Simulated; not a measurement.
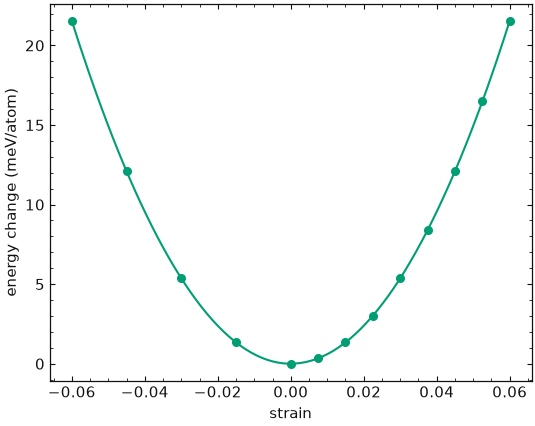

The figure shows the energy change against strain.

How it was computed, with an electronic-structure code: homogeneous strain of a crystal along one Voigt pattern with engineering shear, fractional coordinates fixed, by plane-wave density functional theory with PAW datasets, free energies less that of the undisturbed cell; scalar-relativistic. Level: r2SCAN, no spin polarisation.

For which of these solids was it computed?
A. TaN, Fm-3m (No. 225), 10.3 Å³/atom, strain pattern [0, 1, 0, 0, 0, 0]
B. GaP, F-43m (No. 216), 20.2 Å³/atom, strain pattern [0, 0, 0, 1, 0, 0]
C. Hf₂N₂O, Cc (No. 9), 12.6 Å³/atom, strain pattern [1, 1, 0, 0, 0, 0]

B, GaP: energy change from 0.00 meV/atom to 21.55 meV/atom. The others give: Hf₂N₂O, energy change from 0 meV/atom to 1514 meV/atom; TaN, energy change from −3.67 meV/atom to 24.49 meV/atom.

For TaN, limits of the calculation: reference crystal is not relaxed.

Run times: 27 of the runs behind this (r2SCAN single point; inputs of 2 to 10 atoms) needed 2.8 to 89 s of wall time each (median 44 s), on 1 to 2 threads of various Arm Neoverse and Intel Xeon processors. The hosts were shared, so the times are rough. The program was a development build.
